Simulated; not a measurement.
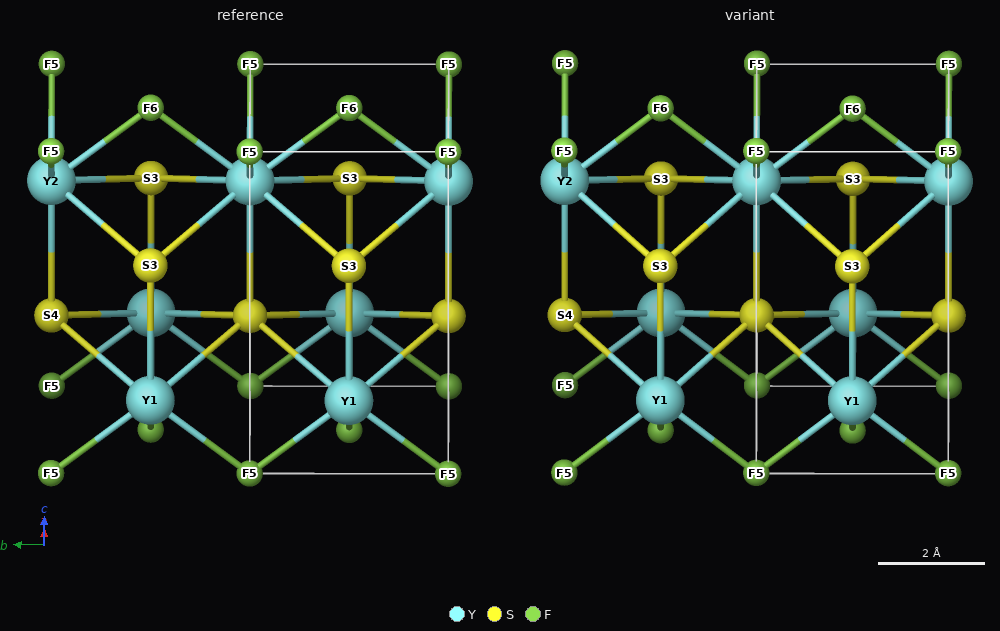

Left: solid YSF (built on the database structure type) at its r2SCAN-relaxed geometry. Right: the same structure after one change, at the same scale. A ball-and-stick model of the cell of the calculation, repeated 1 × 2 × 1 with one cell outlined, seen from a free direction.

These are results of DFT, r2SCAN, plane waves, PAW, not measurements. Settings: plane-wave cutoff 500 eV; k-point mesh 8 × 8 × 4; occupations fixed; no spin polarisation.

Q: What distinguishes the right structure from the left one?

A: The cell is strained by −3.3 % along b and none across it (volume −3.3 %). The atoms were relaxed with r2SCAN under that strain, and this is a single point on that geometry.

Q: How do the computed properties respond?

A: The energy rises by 11.8 meV per atom. The pressure goes from 0.0 to 4.3 GPa. The principal stresses (compression positive) are 7.3 GPa along b and 2.8 GPa across it. The forces stay under 0.01 eV/Å. Near-neighbour distances before and after: F–Y 2.442 → 2.384 to 2.449 Å, S–Y 2.808 → 2.770 Å, S–Y 2.855 → 2.846 Å. The space group (tolerance 0.01 Å) goes from P4/nmm (No. 129) to Pmmn (No. 59).

Time and hardware: of two timed runs behind this (r2SCAN single point; inputs of 6 atoms), the shorter took 5.3 s of wall time and the longer 8.9 s, on 4 threads of Arm Neoverse V2. Launch command: `dft run input.yaml --threads 4 --pin off --max-ram 4608MiB --backend cpu --events-out ev --progress --plain --runs-dir out`. The hosts were shared with other jobs. The program was a development build.
